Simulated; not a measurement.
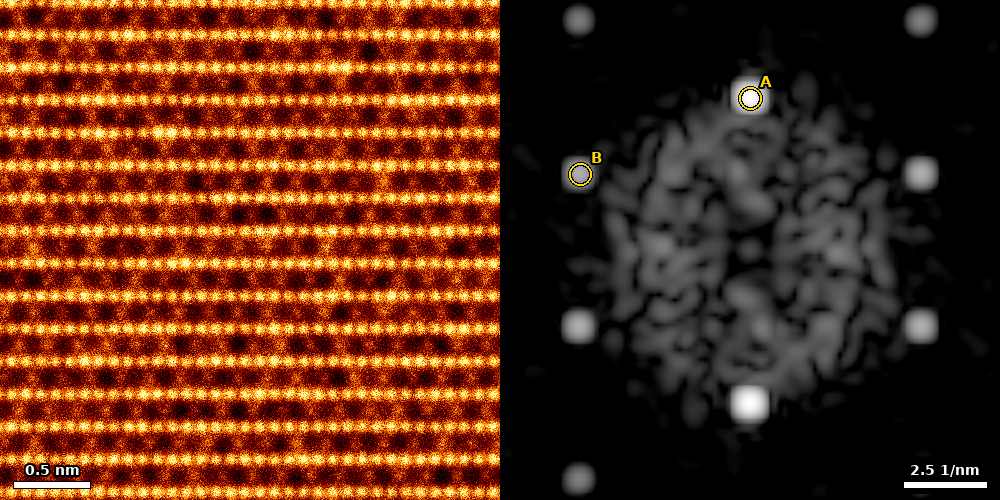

iDPC-like image of a crystal. Simulated as the projected potential of neutral atoms (B = 0.5 Å²) blurred by a 0.50 Å probe, the thin-sample limit of integrated differential phase contrast. Shot noise and the speckle of an amorphous layer were added.

The right panel is the modulus of the image's Fourier transform on a logarithmic scale.

Question: Which lattice spacings do the marked spots stand for, and what angle do A and B enclose?

Answer: A: 2.1 Å, B: 1.8 Å; A and B enclose about 66°.

The crystal is Cu$_{2}$O (Pn-3m, No. 224) along [210]; the spots are (0 0 -2) and (-1 2 -1). Atomic positions: the end point of a relaxation with DFT PBE, scalar-relativistic, plane waves, PAW.

Cost: the PBE cell relaxation behind this (6 atoms in its input) needed 2.3 min (wall time) on one thread (processor not recorded). The program was a development build.
